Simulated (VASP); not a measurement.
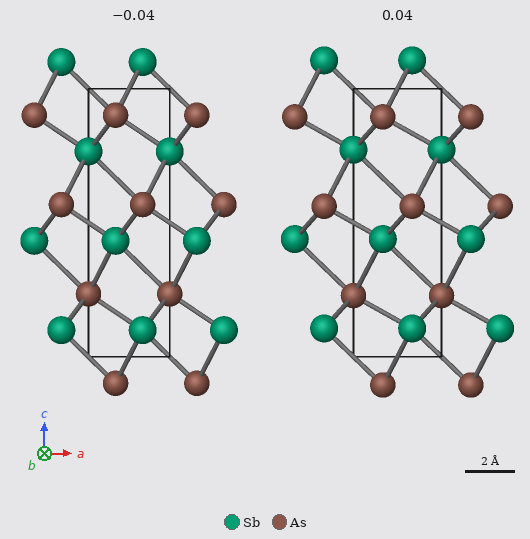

Crystalline SbAs (set up in R3m), held at several strains, with the atoms relaxed (per unit of the tabulated number the cell is strained by 1.0 along a, 1.0 along [1 2 0]). The picture shows the first and the last member. A ball-and-stick model of the conventional cell (3 times the calculation's cell), seen along the b axis. Lengths and directions refer to the drawn axes.

Computed with VASP 6.6.1: PBE, VASP PAW PBE potentials, recommended. (plane-wave cutoff 520 eV; k-point mesh 8 × 8 × 8; occupations fermi-dirac; smearing width 0.05 eV; no spin polarisation)

```tsv
strain	energy (meV/atom)
−0.04	47.48
−0.02	14.95
−0.01	5.35
0.0	0.00
0.01	−1.12
0.02	?
0.04	20.55
```

Estimate the missing row from the others, and compare with the calculation.

A parabola through three neighbouring rows (0.0, 0.01, 0.04) gives, with Lagrange weights, (−0.5000)(0.00) + (1.3333)(−1.12) + (0.1667)(20.55) = 1.93 meV/atom. The calculation gives 2.07 meV/atom. The estimate is 0.14 meV/atom too low. The lowest tabulated energy lies at 0.01, so the unstrained cell isn't a minimum along this strain at this level. From the first member to the last: As–Sb 3.156 → 3.389 Å, As–Sb 2.711 → 2.797 Å.

The whole series:

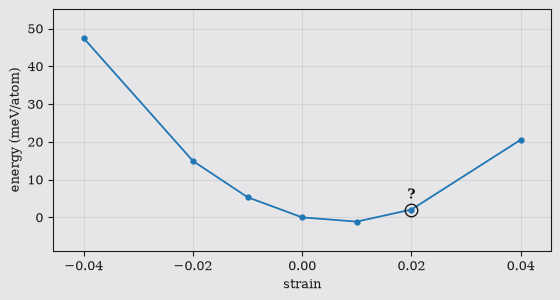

Run times: 7 timed runs behind this (PBE relaxation; inputs of 2 atoms) took 88 s to 2.4 min of wall time each (median 1.8 min), on one MPI rank of AMD EPYC 7R43 (Zen 3). Launch command: `mpirun -np 1 vasp_std > vasp.out`. The hosts were shared with other jobs.
